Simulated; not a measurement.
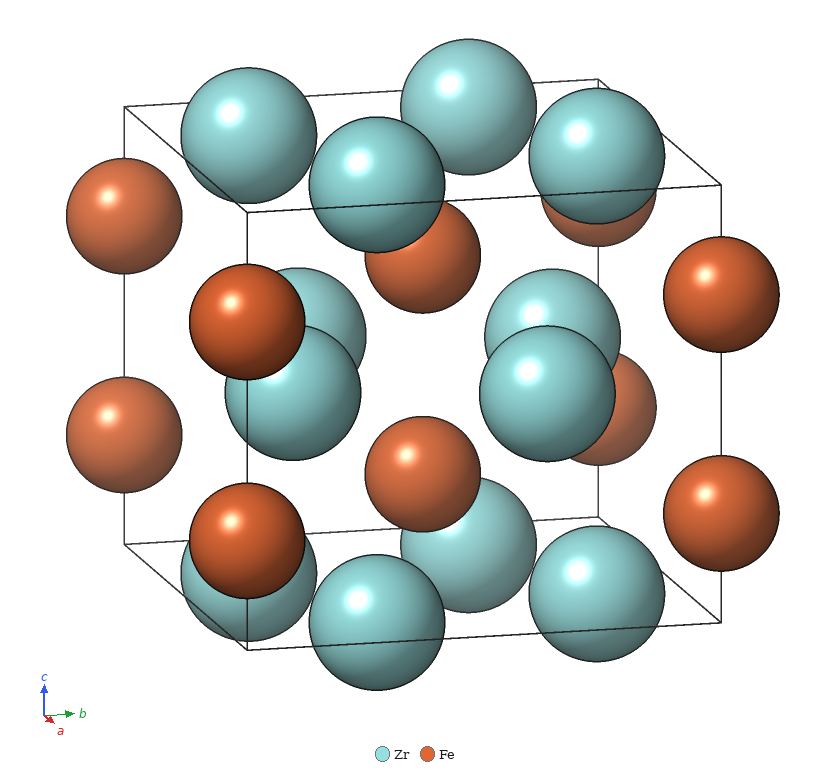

Spheres-only drawing of the structure, looking slightly off an axis. The conventional unit cell is drawn as a box.

Q: Determine the stoichiometry.

A: Zr₂Fe. The cell holds 8 Zr, 4 Fe, counting shared atoms by their share.

Q: What is the Bravais lattice?

A: Body-centred tetragonal.

Q: Which of the 230 space groups is it?

A: I4/mcm (No. 140), with Zr on 8h and Fe on 4a.

The initial geometry was a structure listed in the Materials Project. A relaxation with the program, DFT PBE, scalar-relativistic, plane waves, PAW gave the geometry drawn.

Time and hardware: the PBE cell relaxation behind this (6 atoms in its input) took 4 min on one thread of Arm Neoverse V1, with a peak memory of 0.66 GiB. The host was shared with other jobs. The program was a development build.
